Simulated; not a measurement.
System: Si₃N₄, space group P6_3/m (No. 176).

Input of the run:
```
crystal:
  lattice:
    - [7.663559112, 0.0, 0.0]
    - [-3.831779556, 6.6368368744, 0.0]
    - [0.0, 0.0, 2.9265208518]
  atoms:
    - { symbol: Si, position: [0.7689087242, 0.175006393, 0.3256278414] }
    - { symbol: Si, position: [0.5939023312, 0.7689087242, 0.8256278414] }
    - { symbol: Si, position: [0.824993607, 0.5939023312, 0.3256278414] }
    - { symbol: Si, position: [0.2310912758, 0.824993607, 0.8256278414] }
    - { symbol: Si, position: [0.4060976688, 0.2310912758, 0.3256278414] }
    - { symbol: Si, position: [0.175006393, 0.4060976688, 0.8256278414] }
    - { symbol: "N", position: [0.0308320463, 0.3299984447, 0.3256287738] }
    - { symbol: "N", position: [0.7008336016, 0.0308320463, 0.8256287738] }
    - { symbol: "N", position: [0.6700015553, 0.7008336016, 0.3256287738] }
    - { symbol: "N", position: [0.9691679537, 0.6700015553, 0.8256287738] }
    - { symbol: "N", position: [0.2991663984, 0.9691679537, 0.3256287738] }
    - { symbol: "N", position: [0.3299984447, 0.2991663984, 0.8256287738] }
    - { symbol: "N", position: [0.3333333333, 0.6666666667, -0.1743698454] }
    - { symbol: "N", position: [0.6666666667, 0.3333333333, 0.3256301546] }
basis:
  ecutwfc: 420
kpoints:
  mp_grid: { grid: [6, 6, 8] }
hamiltonian:
  xc: pbe
scf:
  occupations: { method: fixed }
output:
  eigenvalues: true
phonons:
  method: dfpt
  dielectric: true
  rigid_motions: translations
```

Run as:
```bash
dft run input.yaml --threads 4 --pin off --max-ram 12288MiB --backend cpu --events-out ev --progress --plain --runs-dir out
```

Calculation: infrared-active and silent optical phonons at the zone centre of an insulator with atoms at rest in the given cell, intensity summed over the level, zero macroscopic field, imaginary frequencies are negative; PAW. Level: PBE, no spin polarisation.

- wave cutoff: 420 eV
- k mesh: 6×6×8
- occupations: fixed
- pressure: 0 GPa

What does the calculation give for the infrared spectrum of the zone-centre phonons?

The strongest infrared line is at 859.6 cm⁻¹, followed by 822.5 (59 % of it), 408.6 (11 % of it) and 547.7 (9 % of it).

```csv
frequency (cm⁻¹),degeneracy,infrared ((D/Å)²/amu)
176.6,2,0
198.0,1,0
218.8,2,0
240.8,1,0
262.7,1,0
296.6,2,0
356.1,1,8.37
393.0,1,0
408.6,2,26.1
429.6,2,0
440.4,1,0
538.1,1,0
547.7,2,21.9
594.5,2,0
629.9,1,0
701.6,1,0
822.5,1,137
831.8,2,0
835.2,2,0
849.1,1,0
859.6,2,233
891.9,2,0
904.7,1,0
992.8,2,11.5
1005.8,2,0
1026.8,1,0
```

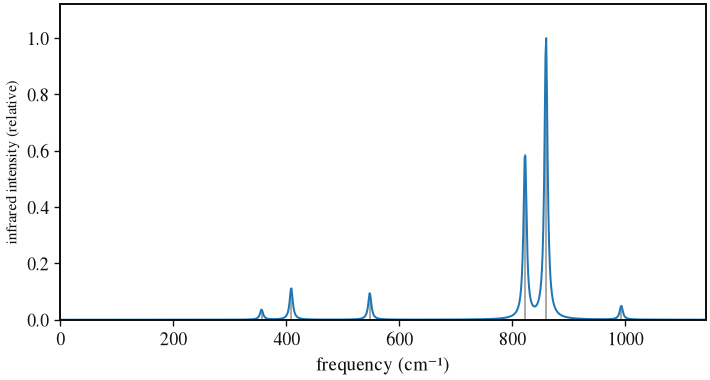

Lines are broadened by Lorentzians of 6.5 cm⁻¹ full width; the spectrum is scaled to its strongest line. These are zero-field (TO) frequencies; inactive modes don't show.

Caveats: structure snapped to symmetry; symmetry narrowed by fft grid.

Cost: the PBE phonon run behind this needed 2.1 min of wall time on 4 threads of AMD EPYC 9R45 (Zen 5), with a peak memory of 4.1 GiB. The host was shared with other jobs. The program was a development build.
